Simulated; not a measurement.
Consider In$_{3}$GaN$_{4}$.

The calculation's input:

```
crystal:
  lattice:
    - [6.6188319834, 0.0, 0.0]
    - [-3.3094159917, 5.732076641, 0.0]
    - [0.0, 0.0, 5.3561944327]
  atoms:
    - { symbol: In, position: [0.1692280513, 0.8307719487, 0.4983426454] }
    - { symbol: In, position: [0.6615438973, 0.8307719487, 0.4983426454] }
    - { symbol: In, position: [0.1692280513, 0.3384561027, 0.4983426454] }
    - { symbol: In, position: [0.8307719487, 0.6615438973, 0.9983426454] }
    - { symbol: In, position: [0.3384561027, 0.1692280513, 0.9983426454] }
    - { symbol: In, position: [0.8307719487, 0.1692280513, 0.9983426454] }
    - { symbol: Ga, position: [0.6666666667, 0.3333333333, 0.4984197273] }
    - { symbol: Ga, position: [0.3333333333, 0.6666666667, 0.9984197273] }
    - { symbol: "N", position: [0.1770950277, 0.8229049723, 0.8867906748] }
    - { symbol: "N", position: [0.6458099445, 0.8229049723, 0.8867906748] }
    - { symbol: "N", position: [0.1770950277, 0.3541900555, 0.8867906748] }
    - { symbol: "N", position: [0.6666666667, 0.3333333333, 0.846180312] }
    - { symbol: "N", position: [0.3333333333, 0.6666666667, 0.346180312] }
    - { symbol: "N", position: [0.8229049723, 0.6458099445, 0.3867906748] }
    - { symbol: "N", position: [0.3541900555, 0.1770950277, 0.3867906748] }
    - { symbol: "N", position: [0.8229049723, 0.1770950277, 0.3867906748] }
basis:
  ecutwfc: 500
kpoints:
  mp_grid: { grid: [6, 6, 6] }
hamiltonian:
  xc: r2scan
scf:
  occupations: { method: gaussian, width: 0.01 }
output:
  forces: true
  stress: true
  eigenvalues: true
  write_density: true
  write_potential: true
  elf: true
  volumetric_format: npy
relax:
  adjacent_minimum: "off"
  f_tol: 0.01
  max_steps: 30
  cell: { stress_tol: 0.1, fix: [volume] }
```

Launched as:

```sh
dft run input.yaml --threads 4 --pin off --max-ram 10240MiB --backend cpu --events-out ev --progress --plain --runs-dir out
```

Below, planes, directions and counts refer to the conventional cell (a = 6.62 Å, b = 6.62 Å, c = 5.36 Å, α = 90.00°, β = 90.00°, γ = 120.00°).

Space group P6₃mc; a structure from a database of computed crystals, not necessarily the ambient phase; changed on purpose from its base cell (volume × 0.88, shape and atoms relaxed); computed pressure about 26 GPa in this cell.

Theory: DFT r2SCAN, scalar-relativistic, plane waves, PAW.

Predict the valence pseudo-density and electron localisation function between the atoms.

Answer. Ga–N (1.86 Å): ρ at the midpoint is about 0.9 e/Å³; the ELF peaks at about 0.85 in the valence shell of N, 0.6 Å from its nucleus, and is about 0.50 at the midpoint.

Metal or insulator at this level of theory?

Answer. It is gapped, with a Kohn–Sham gap of 0.87 eV at the computed k-points (the band edges may lie off the mesh, which would make the gap smaller).

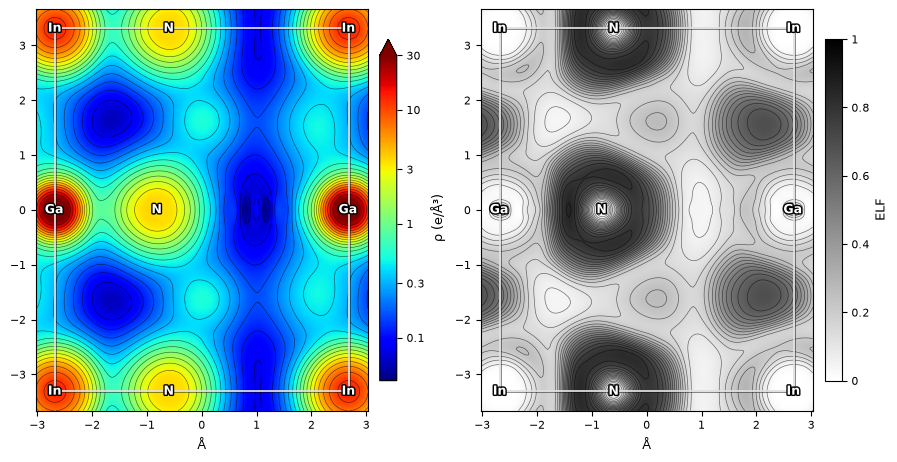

Computed valence pseudo-density and electron localisation function on the (11̄0) plane of the conventional cell, in this order. Atoms just off the plane (N, 0.9 Å away) can leave unmarked features too.

The density is the valence pseudo-density of a PAW calculation; it isn't the true density close to the nuclei.

Run time: the r2SCAN fixed-volume relaxation behind this (16 atoms in its input) took 81 s of wall time on 4 threads of Intel Xeon Platinum 8488C (Sapphire Rapids), with a peak memory of 1.5 GiB. The host was shared with other jobs. The program was a development build.
